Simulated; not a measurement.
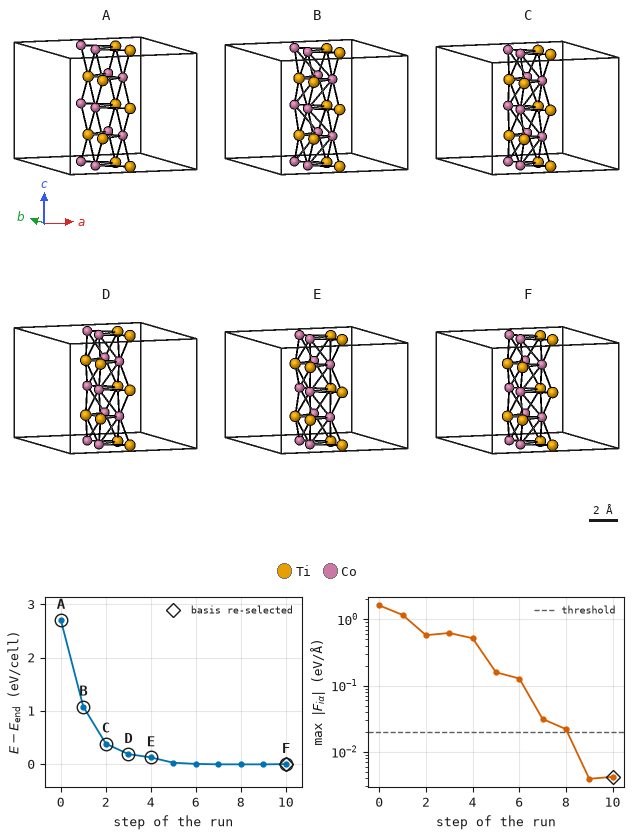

Frames of a relaxation of a wire of composition TiCo, marked on the history of the run. The picture is a ball-and-stick view of the 2 repeat of the cell, with the vacuum cut short, seen slightly off an axis.

Case: wire along [1 1 0], 8 atoms a period.

Computed with DFT PBE, scalar-relativistic, plane waves, PAW. Set-up: plane-wave cutoff 420 eV; k-point mesh 1 × 1 × 13; occupations gaussian; smearing width 0.05 eV; collinear spin; cell relaxed at fixed a, b, alpha, beta, gamma; force threshold 0.02 eV/Å; at most 45 steps.

What happens along the run?

Answer. After 9 accepted moves (10 points after the start) the energy has fallen by 2.708 eV per cell of the calculation. Largest force component: 1.6 eV/Å at the start, 0.0042 eV/Å at the end. The SCF was repeated once at an unchanged geometry on a basis and grid sized afresh for the cell, which shifted the energy by 4.7 meV per cell of the calculation at most. The largest moves relative to the structure's centre, 0.46 Å, are those of Co atoms. Largest moves by element: Co 0.46 Å, Ti 0.21 Å. Along the periodic axis the drawn cell goes c 8.445 → 7.665 Å (−9.2 %). Some distances before and after: Co–Co 2.986 → 2.276 Å, Co–Co 2.986 → 2.529 Å, Co–Ti 2.586 → 2.331 Å, Co–Ti 2.586 → 2.377 Å. New near contacts form: Co–Co (2.99 → 2.28 Å). Among the angles between lasting bonds that change: Co–Ti–Co 180.0° → 154.1°, Ti–Co–Ti 180.0° → 161.2°, Co–Ti–Co 70.5° → 56.8°. Energy changes below include the shifts from bases selected anew. From step 0 to 1: Co atoms move most (0.19 Å), energy −1.630 eV per cell of the calculation. From step 1 to 2: Co atoms move most (0.19 Å), energy −0.694 eV per cell of the calculation. From step 2 to 3: Ti atoms move most (0.12 Å), energy −0.196 eV per cell of the calculation. From step 3 to 4: Ti atoms move most (0.15 Å), energy −62.4 meV per cell of the calculation. From step 4 to 10: Co atoms move most (0.12 Å), energy −0.126 eV per cell of the calculation.

| step | E − E(0), meV/atom | largest force component, eV/Å | note |
| --- | --- | --- | --- |
| 0 | 0.00 | 1.6236 |  |
| 1 | -203.72 | 1.1661 |  |
| 2 | -290.44 | 0.5769 |  |
| 3 | -314.94 | 0.6224 |  |
| 4 | -322.74 | 0.5186 |  |
| 5 | -335.29 | 0.1587 |  |
| 6 | -337.94 | 0.1279 |  |
| 7 | -338.99 | 0.0313 |  |
| 8 | -339.06 | 0.0220 |  |
| 9 | -339.07 | 0.0039 |  |
| 10 | -338.47 | 0.0042 | same geometry, new basis |

Limits of the set-up: the k-point mesh may be coarse for a cell with partly filled bands.

The PBE cell relaxation behind this (8 atoms in its input) took 2.2 min of wall time on 4 threads of AMD EPYC 9R45 (Zen 5), with a peak memory of 1.7 GiB. Launch command: `dft run input.yaml --threads 4 --pin off --max-ram 11264MiB --backend cpu --events-out ev --progress --plain --runs-dir out`. The host was shared, and the program was a development build.
